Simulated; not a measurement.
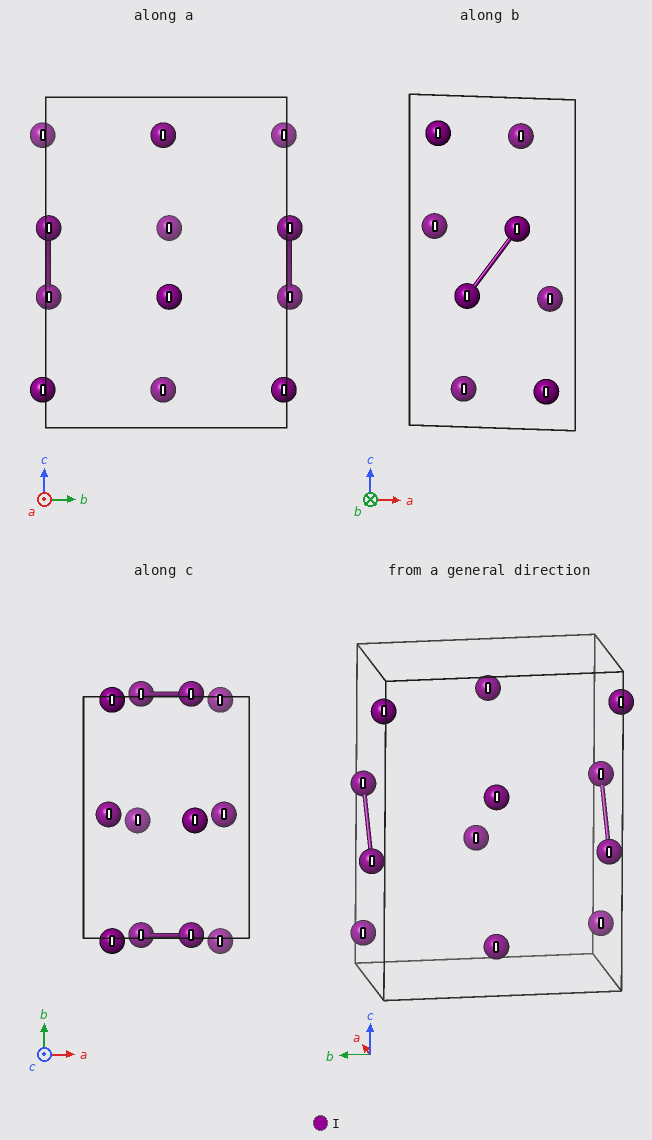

We look at a ball-and-stick model of the crystal along the a axis, along the b axis, along the c axis and from a general direction. The wireframe shows the conventional unit cell.

**Count the atoms in the cell.**

8 (iodine), counting shared atoms by their share.

**Identify the space group.**

C2 (No. 5), with I on 4c and I on 4c.

**What is I bonded to?**

Each I has one I.

**How do the bonded atoms link up through the crystal?**

The bonds build separate I2 groups.

The cell started as a structure as deposited in the Crystallography Open Database. The cell was then strained or its atoms displaced on purpose. It went into a calculation with the program.

At this level of theory the cell isn't at rest (force components up to 3.0 eV/Å), so its distances can differ from those at equilibrium, the more so the softer the solid.

Run time: the PBEsol single point behind this (4 atoms in its input) took 54 s on one thread (processor not recorded). The program was a development build.
